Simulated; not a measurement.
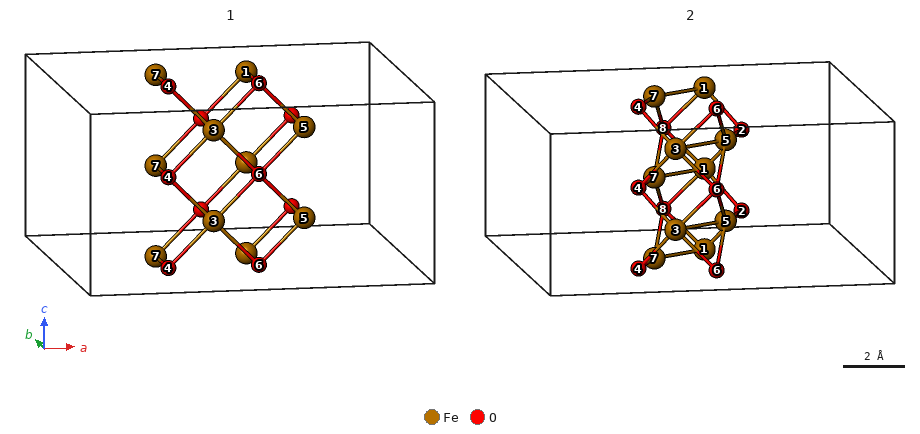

Two geometries of a wire of composition FeO, drawn at one scale. One is the start of a relaxation, the other its converged end. A ball-and-stick model of the 2 repeat of the cell, with the vacuum cut short, seen slightly off an axis.

Theory: DFT PBE, scalar-relativistic, plane waves, PAW. Set-up: plane-wave cutoff 420 eV; k-point mesh 1 × 1 × 11; occupations gaussian; smearing width 0.05 eV; collinear spin; cell relaxed at fixed a, b, alpha, beta, gamma; force threshold 0.02 eV/Å; at most 45 steps.

Which of the two is the end point?

Answer. Structure 2 is the relaxed one. Case: wire along [1 1 0], 8 atoms a period. The largest moves relative to the structure's centre, 1.32 Å, are those of Fe5 and Fe7. Largest moves by element: Fe 1.32 Å, O 1.02 Å. Along the periodic axis the drawn cell goes c 6.094 → 5.431 Å (−10.9 %). Among the contacts that change: Fe1–O6 2.154 → 3.827 Å, Fe1–Fe7 3.047 → 2.303 Å, Fe1–O2 2.154 → 1.849 Å, Fe1–O8 2.154 → 1.919 Å. New near contacts form: Fe1–Fe7 (3.05 → 2.30 Å), Fe3–Fe5 (3.05 → 2.30 Å). Near contacts open: Fe1–O6 (2.15 → 3.83 Å), Fe3–O8 (2.15 → 3.83 Å). Among the angles between lasting bonds that change: Fe3–O6–Fe5 180.0° → 121.8°, O4–Fe7–O8 90.0° → 140.6°, Fe3–O6–Fe5 90.0° → 68.6°. Over 16 accepted moves (18 points after the start) the energy falls by 4.430 eV per cell of the calculation. The largest force component goes from 2.4 to 0.0071 eV/Å. The SCF was repeated twice at an unchanged geometry on a basis and grid sized afresh for the cell, which shifted the energy by 18.9 meV per cell of the calculation at most. The run took 5.2 min on 4 threads of Intel(R) Xeon(R) Platinum 8488C (Sapphire Rapids) (shared host), peak memory 1.3 GiB.

Limits of the set-up: the k-point mesh may be coarse for a cell with partly filled bands.
